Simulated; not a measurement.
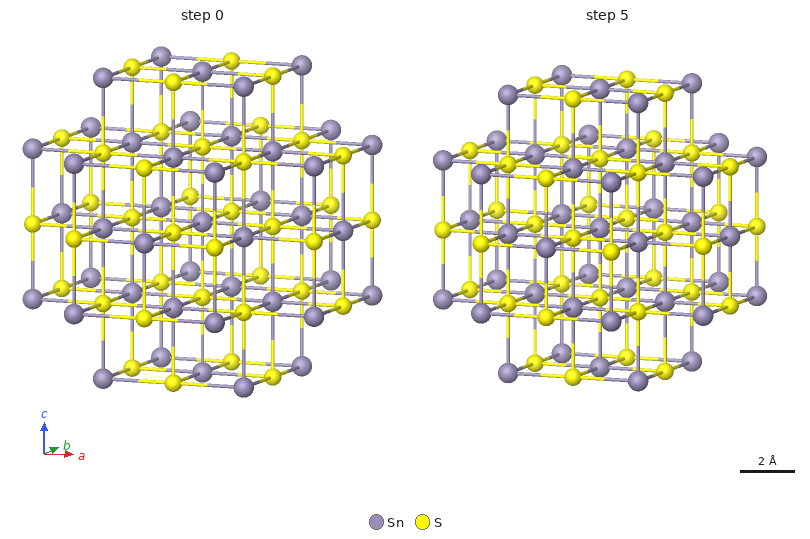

The structure of solid SnS (set up in Fm-3m) before (left) and after (right) a relaxation, at one scale.

The picture is a ball-and-stick view of the conventional cell (4 times the calculation's cell), seen slightly off an axis. Lengths and directions refer to the drawn axes.

Case: relaxed at 25 GPa.

Theory: DFT LDA, scalar-relativistic, plane waves, PAW.

Input
```yaml
crystal:
  lattice:
    - [0.0, 2.8445139851, 2.8445139851]
    - [2.8445139851, 0.0, 2.8445139851]
    - [2.8445139851, 2.8445139851, 0.0]
  atoms:
    - { symbol: Sn, position: [0.5, 0.5, 0.5] }
    - { symbol: S, position: [0.0, 0.0, 0.0] }
basis:
  ecutwfc: 420
kpoints:
  mp_grid: { grid: [8, 8, 8] }
hamiltonian:
  xc: lda
scf:
  occupations: { method: fixed }
output:
  forces: true
  stress: true
  eigenvalues: true
relax:
  adjacent_minimum: "off"
  f_tol: 0.001
  max_steps: 60
  cell: { stress_tol: 0.02, p_target: 25.0 }
```

Launched with:
```bash
dft run input.yaml --threads 1 --pin off --max-ram 3072MiB --backend cpu --events-out ev --progress --plain --runs-dir out
```

### Summarise the run.

No atom moves by more than 0.005 Å relative to the cell. Cell: a = b = c 5.689 → 5.261 Å (−7.5 %). Volume −20.9 %. Near-neighbour distances that change, for instance: Sn1–S2 2.845 → 2.630 Å. The space group stays Fm-3m (No. 225). The energy rises by 0.615 eV per cell of the calculation in 4 accepted moves (5 points after the start). With the target pressure of 25 GPa, the enthalpy E + pV changes by −0.889 eV per cell of the calculation. All forces vanish by symmetry, so only the cell relaxes. Pressure: 0.01 GPa at the start and 25.00 GPa at the end. The SCF was repeated once at an unchanged geometry on a basis and grid sized afresh for the cell, which shifted the energy by 1.8 meV per cell of the calculation at most. The run took 2.6 s on 1 thread of AMD EPYC 9R45 96-Core Processor (Zen 5), with other jobs on the host, peak memory 0.36 GiB.
